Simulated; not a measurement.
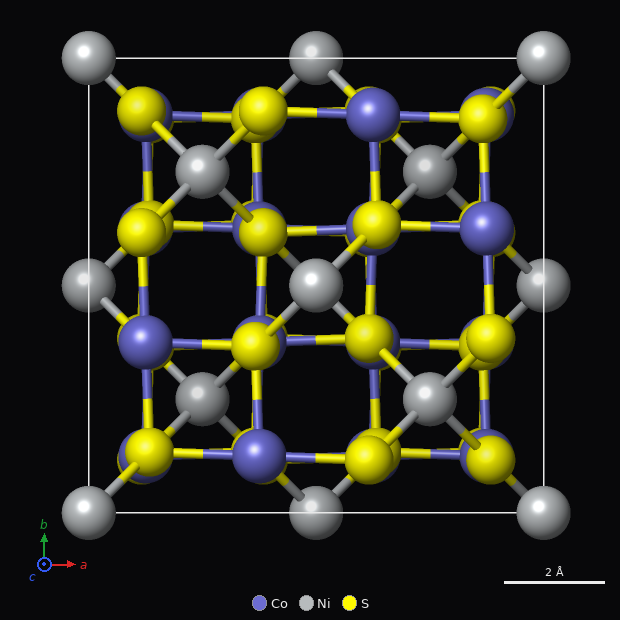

Ball-and-stick representation of a periodic structure, projected along the c axis. The parallelepiped is the conventional unit cell.

The cell is given by a = 9.114 Å, b = 9.114 Å, c = 9.114 Å, α = 90.00°, β = 90.00°, γ = 90.00°.

The composition is Co2NiS4.

Question: Give the crystal system and centring.

Answer: Face-centred cubic.

Question: What is the coordination of Ni?

Answer: Each Ni has four S in a tetrahedral arrangement at about 2.1 Å.

Question: Describe the environment of the S atoms.

Answer: Each S has three Co and one Ni (about 2.2 Å to Co, 2.1 Å to Ni).

Question: What is the topology of the bonding, in broad terms?

Answer: The bonds build a three-dimensional framework.

Source of the structure: a structure listed in the Materials Project. The final geometry of a relaxation with the program, DFT LDA, scalar-relativistic, plane waves, PAW is shown.

Time and hardware: the LDA cell relaxation behind this (14 atoms in its input) took 83 s on 4 threads of Arm Neoverse V2, with a peak memory of 0.96 GiB. The host was shared, and the program was a development build.
